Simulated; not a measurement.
SnGe$_{2}$

```
Sn Ge
1.0
     5.77198    0.00000    0.00000
     0.00000    0.00000   -8.92656
     0.00000   10.37833    0.00000
Sn Ge
8 16
Direct
  0.25000 0.75000 0.25000
  0.75000 0.75000 0.75000
  0.75000 0.25000 0.25000
  0.25000 0.25000 0.75000
  0.00000 0.50000 0.00000
  0.50000 0.50000 0.50000
  0.50000 0.00000 0.00000
  0.00000 0.00000 0.50000
  0.75000 0.59427 0.25000
  0.25000 0.59427 0.75000
  0.25000 0.09427 0.25000
  0.75000 0.09427 0.75000
  0.75000 0.90573 0.25000
  0.25000 0.90573 0.75000
  0.25000 0.40573 0.25000
  0.75000 0.40573 0.75000
  0.50000 0.65573 0.00000
  0.00000 0.65573 0.50000
  0.00000 0.15573 0.00000
  0.50000 0.15573 0.50000
  0.00000 0.84427 0.00000
  0.50000 0.84427 0.50000
  0.50000 0.34427 0.00000
  0.00000 0.34427 0.50000
```

Space group Fddd.

Level of theory: DFT PBE, scalar-relativistic, plane waves, PAW.

**What will maps of the valence pseudo-density and electron localisation function show?**

Ge–Ge (2.78 Å): ρ at the midpoint is about 0.27 e/Å³; the ELF reaches about 0.50 near the midpoint.
Sn–Ge (3.07 Å): ρ at the midpoint is about 0.19 e/Å³; the ELF is about 0.40 at the midpoint.

**Does the calculation give a band gap?**

It has no gap at the Fermi level at this level of theory.

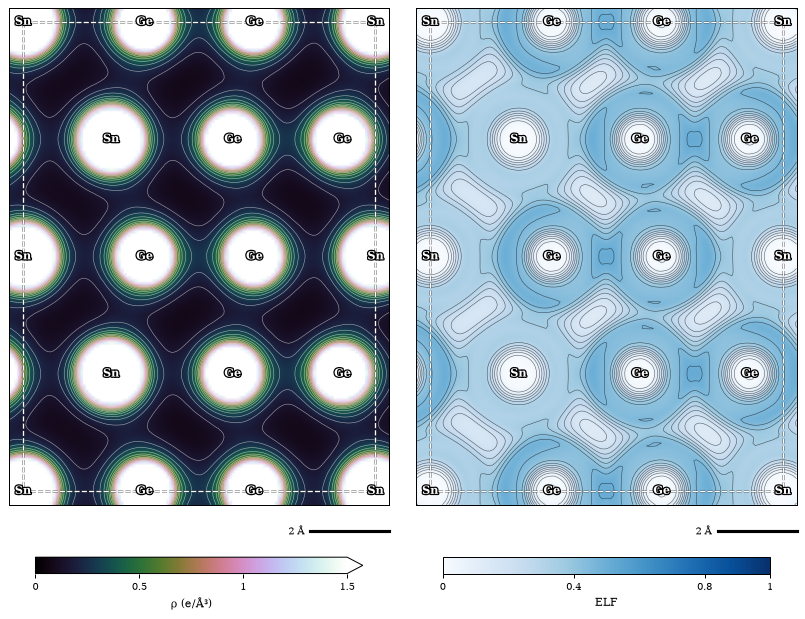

Computed valence pseudo-density and electron localisation function on the (101) plane of the conventional cell, in this order. 

In a PAW calculation such maps are meaningful between the atoms, not at the nuclei.

Time and hardware: the PBE cell relaxation behind this (6 atoms in its input) needed 2.2 min (wall time) on one thread of Arm Neoverse V2, with a peak memory of 0.72 GiB. The command was `dft run input.yaml --threads 1 --pin off --max-ram 2560MiB --backend cpu --events-out ev --progress --plain --runs-dir out`. The host was shared with other jobs. The program was a development build.
